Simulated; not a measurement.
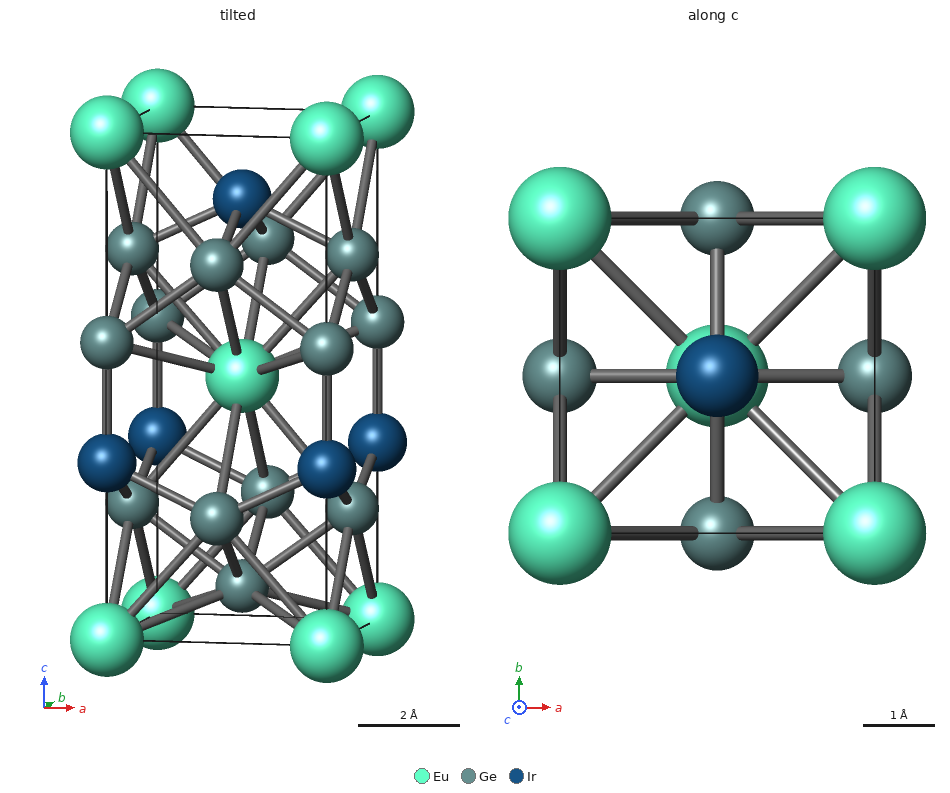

An orthographic ball-and-stick view of the structure, slightly off an axis and along the c axis. The edges of the conventional unit cell are marked.

EuGe3Ir, space group I4mm (No. 107), a = 4.486 Å, b = 4.486 Å, c = 10.162 Å, α = 90.00°, β = 90.00°, γ = 90.00°. The model was built from a structure listed in the Materials Project. Earlier steps of the study, as a rule a relaxation of our own, may have changed the cell and positions, so they can lie some per cent off the listed ones. It was the input of a calculation with the program.

This one geometry was computed with an electronic-structure code (DFT, plane waves, PAW) at five levels of theory: PBE+U (U_eff = 7.00 eV on Eu f), PBE+U with spin-orbit coupling (U_eff = 6.00 eV on Eu f), HSE06, PBE+U (U_eff = 1.00 eV on Eu f) and PBE+U (U_eff = 5.00 eV on Eu f).

Q: Which level gives the highest pressure at this volume, and what does that say about its equilibrium volume?

A: Highest: PBE+U (U_eff = 7.00 eV on Eu f) (0.3 GPa), PBE+U with spin-orbit coupling (U_eff = 6.00 eV on Eu f) (0.1 GPa) and PBE+U (U_eff = 5.00 eV on Eu f) (-0.1 GPa), which points to the largest equilibrium volume. Lowest, with the smallest volume: HSE06 (-3.2 GPa). Levels within 0.5 GPa of each other can't be told apart.

Q: How does the band gap change with the level of theory?

A: All levels give a metal.

Q: Collect the results in a table.

A:
| level | cutoff (eV) | k-mesh of the run's cell | gap (eV) | pressure (GPa) | absolute moment (μB/atom) |
| --- | --- | --- | --- | --- | --- |
| PBE+U (U_eff = 7.00 eV on Eu f) | 420 | 8×8×8 | metal | 0.3 | 1.44 |
| PBE+U with spin-orbit coupling (U_eff = 6.00 eV on Eu f) | 420 | 8×8×8 | metal | 0.1 | 1.42 |
| HSE06 | 420 | 8×8×8 | metal | -3.2 | 1.43 |
| PBE+U (U_eff = 1.00 eV on Eu f) | 420 | 8×8×8 | metal | -1.0 | 1.40 |
| PBE+U (U_eff = 5.00 eV on Eu f) | 420 | 8×8×8 | metal | -0.1 | 1.43 |

Gaps are taken on the k-mesh, the band path or extra points of each run.

Wall time of the runs with 5 atoms in the input: PBE+U single point (3 runs), 6.5 to 8.3 s each; PBE+U single point with spin-orbit coupling, 35 s; HSE06 single point, 8.3 min. They ran on 4 threads of AMD EPYC 9R45 (Zen 5). Launch command: `dft run input.yaml --threads 4 --pin off --max-ram 7168MiB --backend cpu --events-out ev --progress --plain --runs-dir out`. This isn't a like-for-like benchmark. The hosts were shared, so the times are rough. The program was a development build.
